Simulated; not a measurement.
# Run report: P, geometry relaxation (part 3 of 3)

Continued. System: P (slab, 16 atoms in the cell). Method: DFT PBE+D3(BJ), scalar-relativistic, plane waves, PAW, no spin polarisation; cutoff 420 eV, 10×8×1 k-mesh, Gaussian smearing of 0.01 eV. The structure derives from an entry of the Crystallography Open Database.

Geometry of the input (Å; fractional positions):
```
3.3228  0.0000  0.0000
0.0000  4.1648  0.0000
0.0000  0.0000  60.9213
P  0.0000  0.5719  0.3567
P  0.5000  0.9281  0.3567
P  0.5000  0.0719  0.3923
P  0.0000  0.4281  0.3923
P  0.5000  0.5719  0.4404
P  0.0000  0.9281  0.4404
P  0.0000  0.0719  0.4760
P  0.5000  0.4281  0.4760
P  0.0000  0.5719  0.5240
P  0.5000  0.9281  0.5240
P  0.5000  0.0719  0.5596
P  0.0000  0.4281  0.5596
P  0.5000  0.5719  0.6077
P  0.0000  0.9281  0.6077
P  0.0000  0.0719  0.6433
P  0.5000  0.4281  0.6433
```

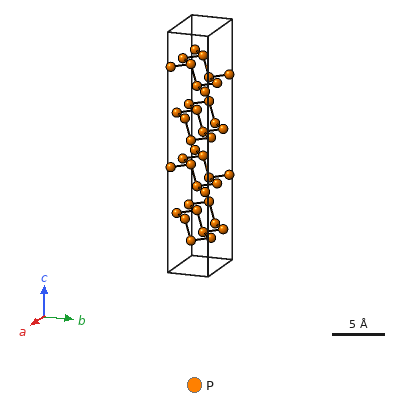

The geometry at step 6 of the log (ball-and-stick view of the 2 × 1 repeat of the cell, with the vacuum cut short, seen slightly off an axis).

## Output, continued
```
  k-point 29: bands = ["-16.9211", "-16.9211", "-16.9211", "-16.9211", "-16.8246", "-16.8246", "-16.8246", "-16.8246", "-14.8726", "-14.8726", "-14.8726", "-14.8726", "-14.7454", "-14.7454", "-14.7454", "-14.7454", "-10.6152", "-10.6152", "-10.6152", "-10.6152", "-10.3303", "-10.3303", "-10.3303", "-10.3303", "-9.9832", "-9.9832", "-9.9832", "-9.9832", "-9.7490", "-9.7490", "-9.7490", "-9.7490", "-6.7853", "-6.7853", "-6.7853", "-6.7853", "-6.5130", "-6.5130", "-6.5130", "-6.5130", "-2.7157", "-2.7157", "-2.7157", "-2.7157", "-2.3293", "-2.3293", "-2.3293", "-2.3293", "-0.0439", "-0.0439", "-0.0439", "-0.0439", "0.0587", "0.0587", "0.0587", "0.0587"]
--- Relaxed structure (9 steps of the walk, 8 accepted, 2 SCFs on fresh bases) ---
  F+E_penalty+E_count = -12096.05395112 eV   max|allowed force component| = 2.369e-4 eV/Å   (the final SCF, on the basis selected at the relaxed cell)
  cell:  # Å, volume = 853.5083 Å³
    - [3.3134352719163913, 0.0, 0.0]
    - [0.0, 4.228241989002997, 0.0]
    - [0.0, 0.0, 60.9213367965]
  atoms:
    - { symbol: P, position: [-6.821118107619046e-34, 0.5751652373276496, 0.3566733704354918] }
    - { symbol: P, position: [0.5, 0.9248347626723503, 0.3566733704354918] }
    - { symbol: P, position: [0.5, 0.0741597181957343, 0.39210366108460987] }
    - { symbol: P, position: [1.3414695805374773e-35, 0.42584028180426575, 0.39210366108460987] }
    - { symbol: P, position: [0.5, 0.574458179554591, 0.4403257833748586] }
    - { symbol: P, position: [6.413017024257223e-35, 0.9255418204454089, 0.4403257833748586] }
    - { symbol: P, position: [-3.7510206372244146e-34, 0.07432596907480313, 0.4758665402379896] }
    - { symbol: P, position: [0.5, 0.4256740309251968, 0.4758665402379896] }
    - { symbol: P, position: [-4.9011751467822855e-34, 0.5743259690748033, 0.5241334597620104] }
    - { symbol: P, position: [0.5, 0.9256740309251966, 0.5241334597620104] }
    - { symbol: P, position: [0.5, 0.07445817955459094, 0.5596742166251414] }
    - { symbol: P, position: [-2.257914052203397e-33, 0.425541820445409, 0.5596742166251414] }
    - { symbol: P, position: [0.5, 0.5741597181957344, 0.6078963389153903] }
    - { symbol: P, position: [-2.1842747305038506e-34, 0.9258402818042654, 0.6078963389153903] }
    - { symbol: P, position: [-6.821118107619046e-34, 0.07516523732764954, 0.6433266295645084] }
    - { symbol: P, position: [0.5, 0.4248347626723504, 0.6433266295645084] }
```

## Trajectory as extended XYZ (Å, eV, eV/Å), 11 frames, from step=1 to step=11
```
16
Lattice="3.3228 0.0000 0.0000 0.0000 4.1648 0.0000 0.0000 0.0000 60.9213" Properties=species:S:1:pos:R:3:forces:R:3 step=1 energy=-12096.04504
P     0.0000    2.3818   21.7303    0.0000   0.0886   0.0324
P     1.6614    3.8654   21.7303    0.0000  -0.0886   0.0324
P     1.6614    0.2994   23.8992    0.0000  -0.0117  -0.0301
P     0.0000    1.7830   23.8992    0.0000   0.0117  -0.0301
P     1.6614    2.3818   26.8276    0.0000   0.0332  -0.0247
P     0.0000    3.8654   26.8276    0.0000  -0.0332  -0.0247
P     0.0000    0.2994   28.9964    0.0000   0.0186   0.0221
P     1.6614    1.7830   28.9964    0.0000  -0.0186   0.0221
P     0.0000    2.3818   31.9249    0.0000   0.0186  -0.0221
P     1.6614    3.8654   31.9249    0.0000  -0.0186  -0.0221
P     1.6614    0.2994   34.0937    0.0000   0.0332   0.0247
P     0.0000    1.7830   34.0937    0.0000  -0.0332   0.0247
P     1.6614    2.3818   37.0222    0.0000  -0.0117   0.0301
P     0.0000    3.8654   37.0222    0.0000   0.0117   0.0301
P     0.0000    0.2994   39.1910    0.0000   0.0886  -0.0324
P     1.6614    1.7830   39.1910    0.0000  -0.0886  -0.0324
16
Lattice="3.3281 0.0000 0.0000 0.0000 4.1908 0.0000 0.0000 0.0000 60.9213" Properties=species:S:1:pos:R:3:forces:R:3 step=2 energy=-12096.04930
P     0.0000    2.4046   21.7452    0.0000   0.0151   0.0068
P     1.6640    3.8817   21.7452    0.0000  -0.0151   0.0068
P     1.6640    0.3061   23.9077    0.0000  -0.0110  -0.0212
P     0.0000    1.7893   23.9077    0.0000   0.0110  -0.0212
P     1.6640    2.4026   26.8162    0.0000   0.0003   0.0046
P     0.0000    3.8837   26.8162    0.0000  -0.0003   0.0046
P     0.0000    0.3067   28.9830    0.0000  -0.0012   0.0227
P     1.6640    1.7887   28.9830    0.0000   0.0012   0.0227
P     0.0000    2.4021   31.9384    0.0000  -0.0012  -0.0227
P     1.6640    3.8842   31.9384    0.0000   0.0012  -0.0227
P     1.6640    0.3071   34.1051    0.0000   0.0003  -0.0046
P     0.0000    1.7883   34.1051    0.0000  -0.0003  -0.0046
P     1.6640    2.4015   37.0136    0.0000  -0.0110   0.0212
P     0.0000    3.8847   37.0136    0.0000   0.0110   0.0212
P     0.0000    0.3092   39.1762    0.0000   0.0151  -0.0068
P     1.6640    1.7862   39.1762    0.0000  -0.0151  -0.0068
16
Lattice="3.3282 0.0000 0.0000 0.0000 4.2103 0.0000 0.0000 0.0000 60.9213" Properties=species:S:1:pos:R:3:forces:R:3 step=3 energy=-12096.04875 accepted=F
P     0.0000    2.4208   21.7339    0.0000  -0.0263  -0.0033
P     1.6641    3.8946   21.7339    0.0000   0.0263  -0.0033
P     1.6641    0.3104   23.8922    0.0000   0.0033   0.0165
P     0.0000    1.7948   23.8922    0.0000  -0.0033   0.0165
P     1.6641    2.4172   26.8492    0.0000  -0.0083  -0.0172
P     0.0000    3.8982   26.8492    0.0000   0.0083  -0.0172
P     0.0000    0.3114   29.0149    0.0000  -0.0080  -0.0263
P     1.6641    1.7938   29.0149    0.0000   0.0080  -0.0263
P     0.0000    2.4165   31.9065    0.0000  -0.0080   0.0263
P     1.6641    3.8989   31.9065    0.0000   0.0080   0.0263
P     1.6641    0.3121   34.0721    0.0000  -0.0083   0.0172
P     0.0000    1.7931   34.0721    0.0000   0.0083   0.0172
P     1.6641    2.4155   37.0292    0.0000   0.0033  -0.0165
P     0.0000    3.8999   37.0292    0.0000  -0.0033  -0.0165
P     0.0000    0.3156   39.1874    0.0000  -0.0263   0.0033
P     1.6641    1.7895   39.1874    0.0000   0.0263   0.0033
16
Lattice="3.3208 0.0000 0.0000 0.0000 4.2081 0.0000 0.0000 0.0000 60.9213" Properties=species:S:1:pos:R:3:forces:R:3 step=4 energy=-12096.05225
P     0.0000    2.4170   21.7406    0.0000   0.0122   0.0000
P     1.6604    3.8952   21.7406    0.0000  -0.0122   0.0000
P     1.6604    0.3090   23.9010    0.0000   0.0058  -0.0083
P     0.0000    1.7950   23.9010    0.0000  -0.0058  -0.0083
P     1.6604    2.4144   26.8219    0.0000   0.0079   0.0023
P     0.0000    3.8978   26.8219    0.0000  -0.0079   0.0023
P     0.0000    0.3097   28.9880    0.0000   0.0091   0.0110
P     1.6604    1.7944   28.9880    0.0000  -0.0091   0.0110
P     0.0000    2.4138   31.9333    0.0000   0.0091  -0.0110
P     1.6604    3.8984   31.9333    0.0000  -0.0091  -0.0110
P     1.6604    0.3103   34.0995    0.0000   0.0079  -0.0023
P     0.0000    1.7938   34.0995    0.0000  -0.0079  -0.0023
P     1.6604    2.4131   37.0203    0.0000   0.0058   0.0083
P     0.0000    3.8991   37.0203    0.0000  -0.0058   0.0083
P     0.0000    0.3130   39.1807    0.0000   0.0122   0.0000
P     1.6604    1.7911   39.1807    0.0000  -0.0122   0.0000
16
Lattice="3.3141 0.0000 0.0000 0.0000 4.2252 0.0000 0.0000 0.0000 60.9213" Properties=species:S:1:pos:R:3:forces:R:3 step=5 energy=-12096.05326
P     0.0000    2.4298   21.7301    0.0000   0.0019  -0.0043
P     1.6571    3.9081   21.7301    0.0000  -0.0019  -0.0043
P     1.6571    0.3132   23.8882    0.0000  -0.0056   0.0040
P     0.0000    1.7994   23.8882    0.0000   0.0056   0.0040
P     1.6571    2.4269   26.8252    0.0000  -0.0022  -0.0047
P     0.0000    3.9109   26.8252    0.0000   0.0022  -0.0047
P     0.0000    0.3138   28.9899    0.0000  -0.0027   0.0058
P     1.6571    1.7989   28.9899    0.0000   0.0027   0.0058
P     0.0000    2.4264   31.9314    0.0000  -0.0027  -0.0058
P     1.6571    3.9115   31.9314    0.0000   0.0027  -0.0058
P     1.6571    0.3143   34.0962    0.0000  -0.0022   0.0047
P     0.0000    1.7983   34.0962    0.0000   0.0022   0.0047
P     1.6571    2.4258   37.0331    0.0000  -0.0056  -0.0040
P     0.0000    3.9121   37.0331    0.0000   0.0056  -0.0040
P     0.0000    0.3171   39.1912    0.0000   0.0019   0.0043
P     1.6571    1.7955   39.1912    0.0000  -0.0019   0.0043
16
Lattice="3.3135 0.0000 0.0000 0.0000 4.2273 0.0000 0.0000 0.0000 60.9213" Properties=species:S:1:pos:R:3:forces:R:3 step=6 energy=-12096.05326
P     0.0000    2.4313   21.7298    0.0000  -0.0017   0.0035
P     1.6567    3.9097   21.7298    0.0000   0.0017   0.0035
P     1.6567    0.3131   23.8888    0.0000   0.0043  -0.0041
P     0.0000    1.8005   23.8888    0.0000  -0.0043  -0.0041
P     1.6567    2.4282   26.8254    0.0000   0.0015   0.0038
P     0.0000    3.9128   26.8254    0.0000  -0.0015   0.0038
P     0.0000    0.3139   28.9912    0.0000   0.0017  -0.0040
P     1.6567    1.7997   28.9912    0.0000  -0.0017  -0.0040
P     0.0000    2.4276   31.9302    0.0000   0.0017   0.0040
P     1.6567    3.9134   31.9302    0.0000  -0.0017   0.0040
P     1.6567    0.3145   34.0960    0.0000   0.0015  -0.0038
P     0.0000    1.7991   34.0960    0.0000  -0.0015  -0.0038
P     1.6567    2.4268   37.0325    0.0000   0.0043   0.0041
P     0.0000    3.9142   37.0325    0.0000  -0.0043   0.0041
P     0.0000    0.3176   39.1916    0.0000  -0.0017  -0.0035
P     1.6567    1.7960   39.1916    0.0000   0.0017  -0.0035
16
Lattice="3.3138 0.0000 0.0000 0.0000 4.2268 0.0000 0.0000 0.0000 60.9213" Properties=species:S:1:pos:R:3:forces:R:3 step=7 energy=-12096.05327
P     0.0000    2.4309   21.7289    0.0000   0.0016  -0.0001
P     1.6569    3.9094   21.7289    0.0000  -0.0016  -0.0001
P     1.6569    0.3133   23.8874    0.0000  -0.0012   0.0002
P     0.0000    1.8001   23.8874    0.0000   0.0012   0.0002
P     1.6569    2.4279   26.8251    0.0000  -0.0002  -0.0003
P     0.0000    3.9123   26.8251    0.0000   0.0002  -0.0003
P     0.0000    0.3140   28.9904    0.0000  -0.0003   0.0002
P     1.6569    1.7994   28.9904    0.0000   0.0003   0.0002
P     0.0000    2.4274   31.9309    0.0000  -0.0003  -0.0002
P     1.6569    3.9129   31.9309    0.0000   0.0003  -0.0002
P     1.6569    0.3145   34.0962    0.0000  -0.0002   0.0003
P     0.0000    1.7989   34.0962    0.0000   0.0002   0.0003
P     1.6569    2.4267   37.0339    0.0000  -0.0012  -0.0002
P     0.0000    3.9135   37.0339    0.0000   0.0012  -0.0002
P     0.0000    0.3174   39.1925    0.0000   0.0016   0.0001
P     1.6569    1.7960   39.1925    0.0000  -0.0016   0.0001
16
Lattice="3.3138 0.0000 0.0000 0.0000 4.2268 0.0000 0.0000 0.0000 60.9213" Properties=species:S:1:pos:R:3:forces:R:3 step=8 energy=-12096.05395
P     0.0000    2.4309   21.7289    0.0000   0.0016  -0.0001
P     1.6569    3.9094   21.7289    0.0000  -0.0016  -0.0001
P     1.6569    0.3133   23.8874    0.0000  -0.0011   0.0002
P     0.0000    1.8001   23.8874    0.0000   0.0011   0.0002
P     1.6569    2.4279   26.8251    0.0000  -0.0002  -0.0002
P     0.0000    3.9123   26.8251    0.0000   0.0002  -0.0002
P     0.0000    0.3140   28.9904    0.0000  -0.0003   0.0002
P     1.6569    1.7994   28.9904    0.0000   0.0003   0.0002
P     0.0000    2.4274   31.9309    0.0000  -0.0003  -0.0002
P     1.6569    3.9129   31.9309    0.0000   0.0003  -0.0002
P     1.6569    0.3145   34.0962    0.0000  -0.0002   0.0002
P     0.0000    1.7989   34.0962    0.0000   0.0002   0.0002
P     1.6569    2.4267   37.0339    0.0000  -0.0011  -0.0002
P     0.0000    3.9135   37.0339    0.0000   0.0011  -0.0002
P     0.0000    0.3174   39.1925    0.0000   0.0016   0.0001
P     1.6569    1.7960   39.1925    0.0000  -0.0016   0.0001
16
Lattice="3.3136 0.0000 0.0000 0.0000 4.2286 0.0000 0.0000 0.0000 60.9213" Properties=species:S:1:pos:R:3:forces:R:3 step=9 energy=-12096.05394
P     0.0000    2.4323   21.7291    0.0000  -0.0019  -0.0004
P     1.6568    3.9106   21.7291    0.0000   0.0019  -0.0004
P     1.6568    0.3137   23.8875    0.0000  -0.0002   0.0002
P     0.0000    1.8006   23.8875    0.0000   0.0002   0.0002
P     1.6568    2.4292   26.8250    0.0000  -0.0011   0.0008
P     0.0000    3.9136   26.8250    0.0000   0.0011   0.0008
P     0.0000    0.3144   28.9902    0.0000  -0.0008  -0.0004
P     1.6568    1.7999   28.9902    0.0000   0.0008  -0.0004
P     0.0000    2.4287   31.9311    0.0000  -0.0008   0.0004
P     1.6568    3.9142   31.9311    0.0000   0.0008   0.0004
P     1.6568    0.3150   34.0963    0.0000  -0.0011  -0.0008
P     0.0000    1.7993   34.0963    0.0000   0.0011  -0.0008
P     1.6568    2.4279   37.0338    0.0000  -0.0002  -0.0002
P     0.0000    3.9149   37.0338    0.0000   0.0002  -0.0002
P     0.0000    0.3180   39.1922    0.0000  -0.0019   0.0004
P     1.6568    1.7963   39.1922    0.0000   0.0019   0.0004
16
Lattice="3.3134 0.0000 0.0000 0.0000 4.2282 0.0000 0.0000 0.0000 60.9213" Properties=species:S:1:pos:R:3:forces:R:3 step=10 energy=-12096.05394
P     0.0000    2.4319   21.7290    0.0000   0.0002   0.0001
P     1.6567    3.9104   21.7290    0.0000  -0.0002   0.0001
P     1.6567    0.3136   23.8875    0.0000  -0.0002  -0.0001
P     0.0000    1.8006   23.8875    0.0000   0.0002  -0.0001
P     1.6567    2.4289   26.8252    0.0000   0.0000   0.0000
P     0.0000    3.9134   26.8252    0.0000   0.0000   0.0000
P     0.0000    0.3143   28.9904    0.0000  -0.0002  -0.0001
P     1.6567    1.7999   28.9904    0.0000   0.0002  -0.0001
P     0.0000    2.4284   31.9309    0.0000  -0.0002   0.0001
P     1.6567    3.9140   31.9309    0.0000   0.0002   0.0001
P     1.6567    0.3148   34.0961    0.0000   0.0000   0.0000
P     0.0000    1.7993   34.0961    0.0000   0.0000   0.0000
P     1.6567    2.4277   37.0339    0.0000  -0.0002   0.0001
P     0.0000    3.9147   37.0339    0.0000   0.0002   0.0001
P     0.0000    0.3178   39.1923    0.0000   0.0002  -0.0001
P     1.6567    1.7963   39.1923    0.0000  -0.0002  -0.0001
16
Lattice="3.3134 0.0000 0.0000 0.0000 4.2282 0.0000 0.0000 0.0000 60.9213" Properties=species:S:1:pos:R:3:forces:R:3 step=11 energy=-12096.05395
P     0.0000    2.4319   21.7290    0.0000   0.0002   0.0001
P     1.6567    3.9104   21.7290    0.0000  -0.0002   0.0001
P     1.6567    0.3136   23.8875    0.0000  -0.0002  -0.0001
P     0.0000    1.8006   23.8875    0.0000   0.0002  -0.0001
P     1.6567    2.4289   26.8252    0.0000   0.0000   0.0000
P     0.0000    3.9134   26.8252    0.0000   0.0000   0.0000
P     0.0000    0.3143   28.9904    0.0000  -0.0002  -0.0001
P     1.6567    1.7999   28.9904    0.0000   0.0002  -0.0001
P     0.0000    2.4284   31.9309    0.0000  -0.0002   0.0001
P     1.6567    3.9140   31.9309    0.0000   0.0002   0.0001
P     1.6567    0.3148   34.0961    0.0000   0.0000   0.0000
P     0.0000    1.7993   34.0961    0.0000   0.0000   0.0000
P     1.6567    2.4277   37.0339    0.0000  -0.0002   0.0001
P     0.0000    3.9147   37.0339    0.0000   0.0002   0.0001
P     0.0000    0.3178   39.1923    0.0000   0.0002  -0.0001
P     1.6567    1.7963   39.1923    0.0000  -0.0002  -0.0001
```

## Key numbers

```tsv
quantity	value
outcome	converged
electrons treated	80
free energy	−12096.0540 eV
vacuum level above the Fermi level, top face	4.42 eV
vacuum level above the Fermi level, bottom face	4.42 eV
Fermi energy	−4.423 eV
gap on the k-point mesh	0.13 eV
final volume	853.51 Å³
vacuum level above the Fermi level (upper face)	4.42 eV
largest force (length of the vector) at the end	under 0.001 eV/Å
hardware	8 threads of Intel Xeon @ 2.50GHz (Skylake/Cascade Lake), 189 GiB of memory available, shared host
wall time	6.8 min (CPU time 51 min)
peak memory	3.2 GiB
```
